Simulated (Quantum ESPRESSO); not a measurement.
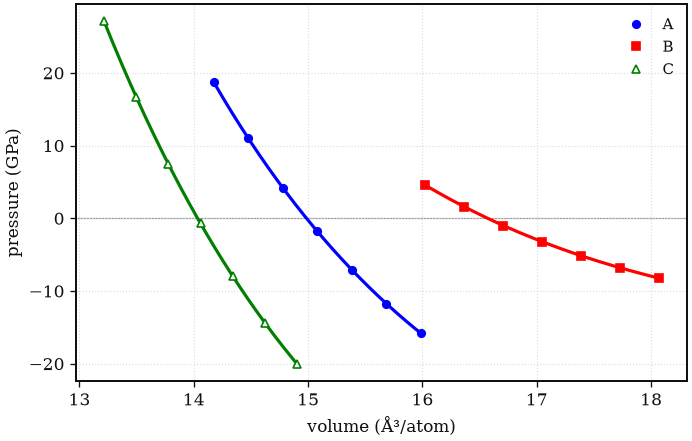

The plot gives the computed pressure against volume, with one curve for each element, for Ag, Ir and Pt (all in space group Fm-3m (No. 225)). The labels are replaced by letters.

How it was computed, with Quantum ESPRESSO 7.5: plane-wave DFT, no spin polarisation; energies at scaled volumes of the given cell, shape and fractions fixed, counted from the fit's minimum, third-order Birch-Murnaghan fit. Level: PBEsol.

```tsv
setting	value
occupations	Fermi–Dirac
smearing width	0.05 eV
potentials	GBRV 1.5 PBEsol
```

Q: Which letter stands for which compound?

A: A: Pt; B: Ag; C: Ir.

Limits of the calculation: spin-orbit coupling left out, heavy elements (Pt).

Timing: 3 timed runs behind this (PBEsol equation of state) needed 27 to 42 s of wall time each, on 2 MPI ranks of various Arm Neoverse and Intel Xeon processors. The hosts were shared, so the times are rough.
